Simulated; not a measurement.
# Mending a geometry relaxation on SiO2

System: SiO2 (Ama2, 12 atoms in the cell).
Method of run 1: DFT, gga, plane waves, PAW.

The structure derives from a Materials Project entry. Text and figures count atoms from 1; the logs count them from 0 in places.

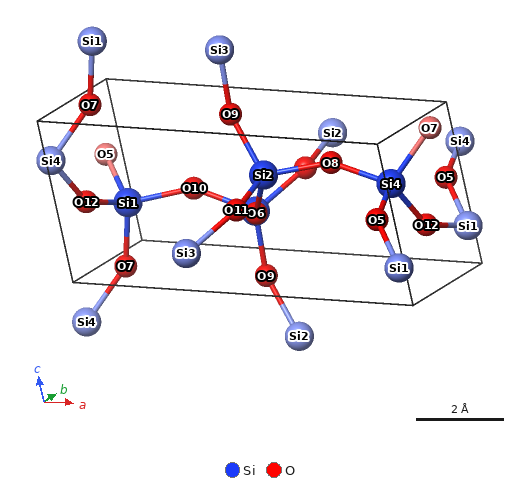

Figure 1. The structure as given in the input (ball-and-stick view of the cell of the calculation, seen slightly off an axis; neighbours outside the cell are drawn fainter; atoms are numbered from 1 in the order of the input). An atom can appear more than once, as a periodic image. Near neighbours in the periodic cell (some may lie outside the picture): Si has 4 O at 1.61 Å; O has 2 Si at 1.61 Å.

### Input file, run 1
```yaml
crystal:
  lattice:
    - [8.27706003, 0.0, 0.0]
    - [0.0, 4.40433797, 2.4810154021]
    - [0.0, -4.40433797, 2.4810154021]
  atoms:
    - { symbol: Si, position: [0.06267094, 0.65976343, 0.33132652] }
    - { symbol: Si, position: [0.56267094, 0.33132652, 0.65976343] }
    - { symbol: Si, position: [0.43732906, 0.65976343, 0.33132652] }
    - { symbol: Si, position: [0.93732906, 0.33132652, 0.65976343] }
    - { symbol: O, position: [0.95668027, 0.96807212, 0.53467447] }
    - { symbol: O, position: [0.5, 0.39658322, 0.39658322] }
    - { symbol: O, position: [0.04331973, 0.53467447, 0.96807212] }
    - { symbol: O, position: [0.75, 0.42638748, 0.73876801] }
    - { symbol: O, position: [0.45668027, 0.53467447, 0.96807212] }
    - { symbol: O, position: [0.25, 0.73876801, 0.42638748] }
    - { symbol: O, position: [0.54331973, 0.96807212, 0.53467447] }
    - { symbol: O, position: [0.0, 0.39658322, 0.39658322] }
hamiltonian:
  xc: gga
  pseudopotentials: { kind: paw }
kpoints:
  mp_grid: { grid: [4, 6, 6] }
scf:
  occupations: { method: fermi_dirac, width: 0.05 }
  max_iter: 60
output:
  forces: true
  stress: true
  eigenvalues: true
relax:
  f_tol: 0.01
  max_steps: 40
  cell: { stress_tol: 0.05 }
```

Command:
```bash
dft run input.yaml --threads 4 --pin off --max-ram 11264MiB --backend cpu --events-out ev --progress --plain --runs-dir out
```

Hardware: 4 threads of Arm Neoverse V2, 24 GiB of memory available, shared host.

### Output (run 1)
```
Error: YAML parse error: error: line 20 column 7: hamiltonian.xc: unknown variant `gga`, expected one of `lda`, `lda-pw`, `pw92`, `pbe`, `pbesol`, `rpbe`, `revpbe`, `blyp`, `pbe0`, `revpbe0`, `b3lyp`, `b3lyp5`, `hse06`, `wpbeh`, `hiss`, `lc_wpbe`, `cam_b3lyp`, `hf`, `r2scan`, `r2scanh`, `r2scan0`, `r2scan50`
  --> <input>:20:7
   |
18 |     - { symbol: O, position: [0.0, 0.39658322, 0.39658322] }
19 | hamiltonian:
20 |   xc: gga
   |       ^ hamiltonian.xc: unknown variant `gga`, expected one of `lda`, `lda-pw`, `pw92`, `pbe`, `pbesol`, `rpbe`, `revpbe`, `blyp`, `pbe0`, `revpbe0`, `b3lyp`, `b3lyp5`, `hse06`, `wpbeh`, `hiss`, `lc_wpbe`, `cam_b3lyp`, `hf`, `r2scan`, `r2scanh`, `r2scan0`, `r2scan50`
21 |   pseudopotentials: { kind: paw }
22 | kpoints:
   |
```

**What should be changed in this input?**

This input holds a deliberate fault: an unknown functional (`hamiltonian.xc`). The program refused the input: “YAML parse error: error: line 20 column 7: hamiltonian.xc: unknown variant `gga`, expected one of `lda`, `lda-pw`, `pw92`, `pbe`, `pbesol`, `rpbe`, `revpbe`, `blyp`, `pbe0`, `revpbe0`, `b3lyp`, `b3lyp5`, `hse06`, `wpbeh`, `hiss`, `lc_wpbe`, `cam_b3lyp`, `hf`, `r2scan`, `r2scanh`, `r2scan0`, `r2scan50` --> …”

A run of the same system that converges differs from this input as follows (lines with − go, lines with + come):
```diff
-  xc: gga
+  xc: pbesol
-  max_iter: 60
```

### Output, shortened to warnings, some set-up lines, iterations and results (run 2)
```
Basis set: ecut = 420 eV, 3541 PW (Γ), exchange–correlation on 120×72×72 points (8 copies of the dense FFT grid, shifted against one another)
Symmetry: 4 space group operations
k-points: 39 of 144 (time reversal used)
Initial density: superposition of atomic densities (neutral atoms: chi_scale 0, normalization atom), corrected by the library's trained network
[...]
SCF iter   1: F=—  HF=-6986.496539 eV  |F-HF|=—  |Δ(HF+E_count)|=         —  Δρ=1.03e-2  dr2=1.44e-1  ethr=1.77e-3  ⟨swp⟩=7.2  Hψ=9245  notcnv=0  defer=50
SCF iter   2: F=—  HF=-6986.457648 eV  |F-HF|=—  |Δ(HF+E_count)|=   3.89e-2  Δρ=1.46e-3  dr2=1.22e-3  ethr=2.24e-4  ⟨swp⟩=2.5  Hψ=3297  notcnv=0  defer=188
SCF iter   3: F=—  HF=-6986.458250 eV  |F-HF|=—  |Δ(HF+E_count)|=   6.02e-4  Δρ=5.83e-4  dr2=2.76e-4  ethr=1.90e-6  ⟨swp⟩=2.0  Hψ=2469  notcnv=0  defer=188
SCF iter   4: F=—  HF=-6986.458662 eV  |F-HF|=—  |Δ(HF+E_count)|=   4.12e-4  Δρ=7.68e-5  dr2=1.06e-5  ethr=4.31e-7  ⟨swp⟩=2.8  Hψ=2795  notcnv=0  defer=188
SCF iter   5: F=—  HF=-6986.458686 eV  |F-HF|=—  |Δ(HF+E_count)|=   2.33e-5  Δρ=3.65e-5  dr2=1.88e-6  ethr=1.65e-8  ⟨swp⟩=2.0  Hψ=2611  notcnv=0  defer=188
[... 44 lines ...]
SCF iter   3: F=—  HF=-6986.477410 eV  |F-HF|=—  |Δ(HF+E_count)|=   6.31e-5  Δρ=6.52e-6  dr2=9.38e-9  ethr=8.27e-11  ⟨swp⟩=2.0  Hψ=2838  notcnv=0
SCF iter   4: F=—  HF=-6986.477415 eV  |F-HF|=—  |Δ(HF+E_count)|=   4.30e-6  Δρ=5.11e-7  dr2=1.94e-10  ethr=1.47e-11  ⟨swp⟩=2.0  Hψ=2665  notcnv=0
SCF iter   5: F=-6986.477415 eV  HF=-6986.477415 eV  |F-HF|=7.33e-10  |Δ(HF+E_count)|=   8.55e-9  Δρ=1.63e-7  dr2=3.84e-11  ethr=1.00e-12  ⟨swp⟩=6.7  Hψ=6615  notcnv=0
SCF 7 converged in 5 iterations: F = -6986.477415 eV  dr2 = 3.84e-11
relax step   7: F+E_penalty+E_count = -6986.47741474 eV  Δ(F+E_penalty+E_count) = -1.710e-3 eV  max|allowed force component| = 1.457e-3 eV/Å  Δτ_max = 0.0000 Å  P = +0.023 …
basis re-selected at this cell: Δ(F+E_penalty+E_count) = -1.710e-3 eV, ΔP = +0.008 GPa vs the last step (what re-selecting the basis moved, of the pressure what is left beyond the Pulay correction that the steps carried, after the strain that the cell walked since its last selection, with what the …
SCF converged after 5 iterations
Free energy (F): -6986.477415 eV
Harris-Foulkes:  -6986.477415 eV  (|F-HF|=7.33e-10)
Internal energy: -6986.477415 eV  (E = F + TS)
E sigma→0 (E₀):  -6986.477415 eV
Fermi energy:    3.544472 eV
--- Per-component energies (eV) ---
  E_band       = -392.472473
  E_kinetic    = 1603.301105
  E_local      = -4770.966337  (includes V_loc(G=0)·N_el)
  E_nonlocal   = 483.957566
  E_hartree    = 1768.983528
  E_xc         = -805.559188
  E_vxc        = -940.423422  (∫ρ·V_xc dr)
  E_paw        = -3223.803340  (= ΣΔE_a)
  E_vpaw       = -306.329450  (= ΣTr[D̂ρ^β])
  E_aug_tail   = 0.020800  (compensation charges beyond the density's cutoff)
  E_ewald      = -2042.820095
  E_core_change = 0.408546  (= ΣΔE_core)
  E_smearing   = -0.000000  (= −TS)
  E_closure    = -0.000000  (closes the sum)
  Σ components = -6986.477415   (vs F -6986.477415, Δ=0.00e0)
--- Forces (eV/Å), atoms counted from 1 ---
  atom   1  Si     0.00145745    -0.00013707     0.00097600
  atom   2  Si     0.00145745     0.00013707     0.00097600
  atom   3  Si    -0.00145745    -0.00013707     0.00097600
  atom   4  Si    -0.00145745     0.00013707     0.00097600
  atom   5  O      0.00049036    -0.00031562    -0.00033157
  atom   6  O      0.00000000     0.00000000     0.00006607
  atom   7  O     -0.00049036     0.00031562    -0.00033157
  atom   8  O      0.00000000    -0.00004448    -0.00135552
  atom   9  O      0.00049036     0.00031562    -0.00033157
  atom  10  O     -0.00000000     0.00004448    -0.00135552
  atom  11  O     -0.00049036    -0.00031562    -0.00033157
  atom  12  O      0.00000000     0.00000000     0.00006607
  max |Σ_I F_I| component: 1.18e-6 eV/Å
--- Stress (GPa, compression-positive) ---
        0.017570      -0.000000       0.000000
       -0.000000       0.019333      -0.000000
        0.000000      -0.000000       0.031864
  P = ⅓ Tr σ = 0.0229 GPa (0.229 kbar)
--- Relaxed structure (5 steps of the walk, 5 accepted, 2 SCFs on fresh bases) ---
[...]
```

### The two runs side by side

```csv
quantity,run 1,run 2
outcome,refused,converged
free energy per atom (eV),–,−582.2065
gap on the mesh (eV),–,5.70
pressure (GPa),–,0.02
volume per atom (Å³),–,15.34
largest force (eV/Å),–,0.002
SCF iterations,–,40
irreducible k-points,–,39
```
